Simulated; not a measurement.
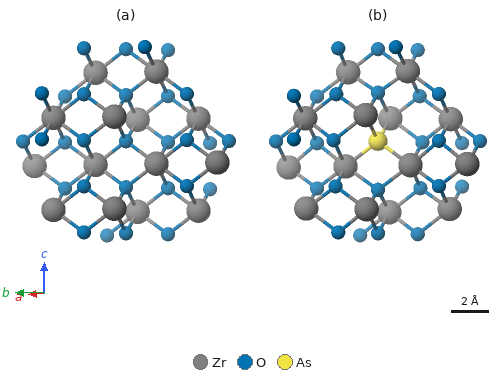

Left: perfect ZrO2. Right: the same region with one point defect, after relaxing the atoms in a supercell of 24 sites. The picture is a ball-and-stick view of the atoms within 6.0 Å of one point, in a slice 4.2 Å thick across the line of sight, seen from a free direction.

These are results of DFT, PBE, plane-wave PAW, default files, scalar-relativistic, not measurements. Set-up: plane-wave cutoff 420 eV; k-point mesh 3 × 3 × 3; occupations fermi dirac; smearing width 0.01 eV; no spin polarisation. A uniform background neutralises the charged cell. The axes drawn are those of the host's conventional cell.

> What kind of defect was made?

An oxygen atom is replaced by arsenic.

The charge state of the cell is −1.

> How does the lattice respond?

In the host the O atom has 4 Zr at 2.20 Å, 6 O at 2.55 Å; the As atom ends with 4 Zr at 2.35 Å, 6 O at 2.68 Å. Of the host's atoms, a zirconium atom moves furthest from its site, by 0.15 Å. Relaxing the atoms from the host's sites lowers the energy by 2.56 eV.

Limits of the set-up: the periodic images lie only 7.2 Å apart, so the values are limited by the cell's size; the cell is charged, on a uniform background, and energies carry no finite-size correction.

Run time: a run of the calculation behind this (24 atoms in its input) took 80 s of wall time on one thread of Arm Neoverse V1. The command was `dft run input.yaml --threads 1 --pin off --max-ram 2560MiB --backend cpu --events-out ev --progress --plain --runs-dir out`. The machine was shared, so the time is rough. The program was a development build.
